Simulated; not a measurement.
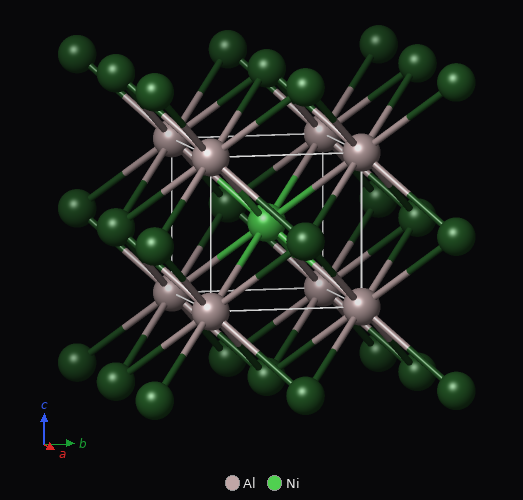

View slightly off an axis, drawn as a ball-and-stick model. The wireframe shows the unit cell. The first bonded neighbours in the surrounding cells are also shown, in fainter colours. Cell: a = 2.89 Å, b = 2.89 Å, c = 2.89 Å, α = 90.00°, β = 90.00°, γ = 90.00°.

The structure comes from a structure listed in the Materials Project. Earlier steps of the study may have refined or changed the cell and positions. An electronic-structure calculation with the program was run on it.

Notes on the structure:

Answer. It has the composition AlNi. Within 0.01 Å the space group is Pm-3m (No. 221), primitive cubic: caesium chloride (CsCl, B2) type. Cell content 1 Al, 1 Ni; Z = 1. The Al atoms are each bonded to eight Ni in a cubic arrangement at about 2.5 Å. About every Ni there are eight Al in a cubic arrangement at about 2.5 Å. The bonds build a three-dimensional framework.

Run with an electronic-structure code, DFT r2SCAN, scalar-relativistic, plane waves, PAW and these settings: 500 eV cutoff, k-points on a 20×20×18 grid, Gaussian smearing of 0.1 eV, no spin polarisation (a spin-restricted run, not always the ground state).

What does the calculation say: metal or gapped?

Answer. No gap: in this calculation bands cross the Fermi level.

Predict the Bader charges.

Answer. Al +1.79 e; Ni -1.79 e.

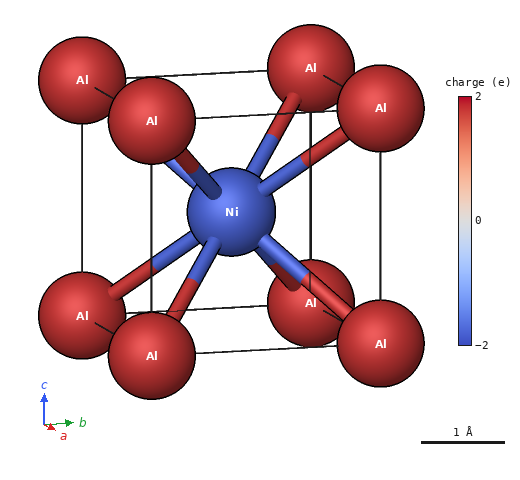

The atoms coloured by those charges. The run's cell of 2 atoms is drawn.

Is the structure in equilibrium?

Answer. No. All forces vanish to within 0.01 eV/Å. The pressure is -5.1 GPa, so the cell would contract.

Cost: the r2SCAN single point behind this (2 atoms in its input) took 81 s of wall time on one thread of Intel Xeon at 2.7 GHz, with a peak memory of 0.7 GiB. The command was `dft run input.yaml --threads 1 --pin off --max-ram 2560MiB --backend cpu --events-out ev --progress --plain --runs-dir out`. The host was shared with other jobs. The program was a development build.
